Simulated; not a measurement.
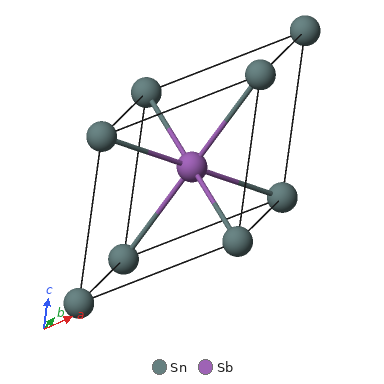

System: SnSb, space group R-3m (No. 166). The picture shows the cell.

Input file:
```
crystal:
  lattice:
    - [2.1420326215, 1.2367031107, 3.5528965325]
    - [-2.1420326215, 1.2367031107, 3.5528965325]
    - [0.0, -2.4734062213, 3.5528965325]
  atoms:
    - { symbol: Sn, position: [0.0, 0.0, 0.0] }
    - { symbol: Sb, position: [0.5, 0.5, 0.5] }
basis:
  ecutwfc: 420
  ecutrho_ratio: 4
kpoints:
  mp_grid: { grid: [10, 10, 10] }
hamiltonian:
  xc: pbesol
scf:
  occupations: { method: methfessel_paxton, width: 0.2 }
output: {}
phonons:
  supercell: [2, 2, 2]
  qpath:
    path:
      - [[0.0, 0.0, 0.0], [0.5, 0.5, 0.5], [0.75255879, 0.24744121, 0.5]]
      - [[0.5, -0.24744121, 0.24744121], [0.5, 0.0, 0.0], [0.0, 0.0, 0.0], [0.37372061, -0.37372061, 0.0]]
      - [[0.62627939, 0.0, 0.37372061], [0.5, 0.0, 0.5], [0.0, 0.0, 0.0]]
    npoints: 6
  electrical_resistivity: { mesh: [20, 20, 20], temperatures: [50, 100, 200, 300, 500] }
  superconductivity: { mesh: [20, 20, 20], eliashberg_equations: false }
```

Command:
```bash
dft run input.yaml --threads 8 --pin off --max-ram 15360MiB --backend cpu --events-out ev --progress --plain --runs-dir out
```

Method: plane-wave density functional theory, PAW datasets, Methfessel-Paxton smearing 0.2 eV: electron-phonon coupling from a displaced supercell and closed forms of the transition temperature against the Coulomb pseudopotential; spin fluctuations left out. Level: PBEsol, no spin polarisation.

- PAW set: soft_2
- wave cutoff: 420 eV
- k mesh: 10×10×10
- supercell: (2, 2, 2)
- fine mesh: 20×20×20

What does the calculation give for the Tc by McMillan against Coulomb pseudopotential μ*? The Coulomb pseudopotential μ* takes the values 0.08, 0.10, 0.12, 0.13, 0.14, 0.16, 0.20.

The Tc by McMillan falls from 3.79 K at Coulomb pseudopotential μ* 0.08 to 0.81 K at 0.20. The electron-phonon coupling λ is 0.632. The logarithmic mean phonon energy is 10.2 meV. The density of states at the Fermi level, per spin, is 0.464 1/eV/cell.

| Coulomb pseudopotential μ* | Tc by McMillan (K) |
| --- | --- |
| 0.08 | 3.79 |
| 0.10 | 3.15 |
| 0.12 | 2.57 |
| 0.13 | 2.29 |
| 0.14 | 2.03 |
| 0.16 | 1.56 |
| 0.20 | 0.81 |

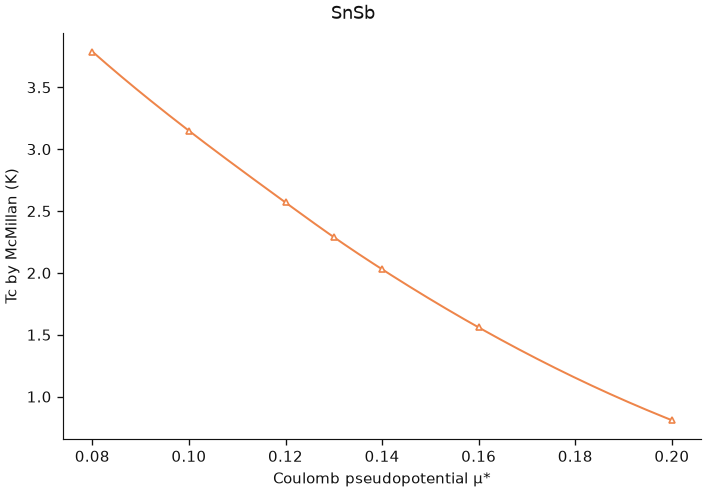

Keep in mind: no spin-orbit coupling, which matters for these elements; not converged in the fine mesh; small supercell, couplings not converged in it.

Time and hardware: the PBEsol phonon run behind this took 3.7 min of wall time on 8 threads of Arm Neoverse V1, with a peak memory of 4.2 GiB. The host was shared, and the program was a development build.
